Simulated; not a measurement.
A periodic structure is given below.

```
Mg Zn O
1.0
     3.26070    0.00000    0.00000
    -1.63035    2.82385    0.00000
     0.00000    0.00000    5.12914
Mg Zn O
1 1 2
Direct
  0.33333 0.66667 0.49679
  0.66667 0.33333 0.00291
  0.33333 0.66667 0.88351
  0.66667 0.33333 0.38878
```

### What crystal do these data define?

It has the composition MgZnO2. It is primitive hexagonal, space group P3m1 (No. 156). Atoms per cell: 4 (1 Mg, 1 Zn, 2 O). Mg bonds to four O in a tetrahedral arrangement at 1.96 to 1.98 Å. Zn bonds to four O in a tetrahedral arrangement at 1.98 Å. O takes two kinds of site: 1b with three Zn and one Mg in a tetrahedral arrangement (1.98 Å to Zn, 1.98 Å to Mg); 1c with three Mg and one Zn in a tetrahedral arrangement (1.96 Å to Mg, 1.98 Å to Zn). The bonds build a three-dimensional framework.

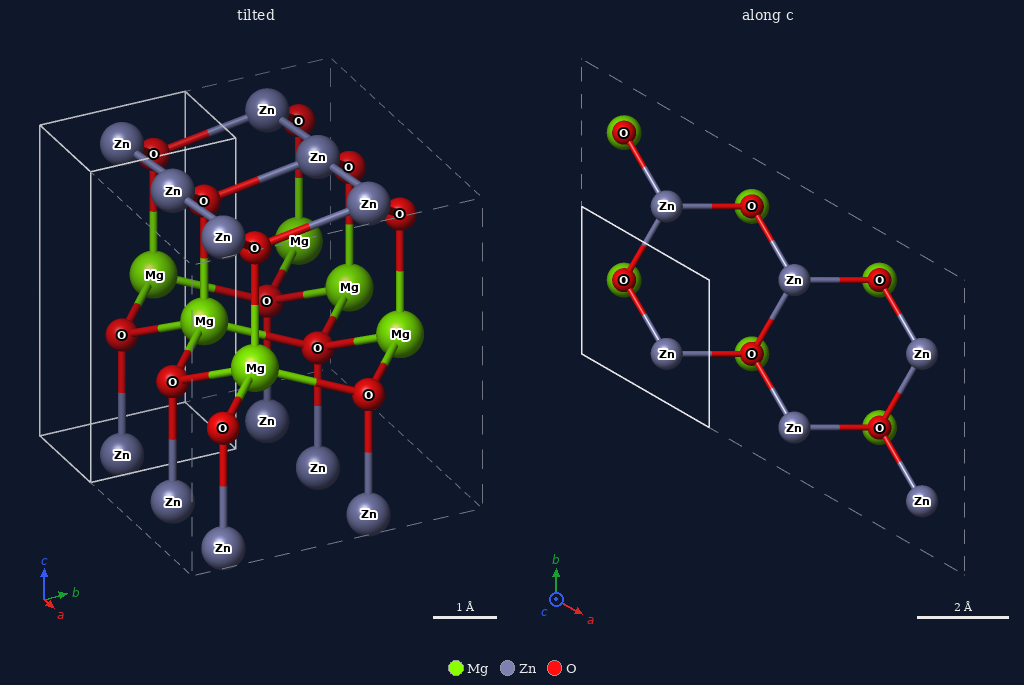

Ball-and-stick representation of a periodic structure, projected slightly off an axis and along the c axis. Shown are 3×2×1 repeats of the conventional unit cell, one of them outlined in solid lines. Colours: magnesium green, zinc blue, oxygen red.

Origin of the cell: a structure listed in the Materials Project. Earlier steps of the study may have refined or changed the cell and positions. A calculation with the program used it as input.

Run time: the HSE06 single point behind this (4 atoms in its input) needed 32 s on 4 threads of Arm Neoverse V1, with a peak memory of 1.4 GiB. Command: `dft run input.yaml --threads 4 --pin off --max-ram 4608MiB --backend cpu --events-out ev --progress --plain --runs-dir out`. The host was shared, so the time is rough. The program was a development build.
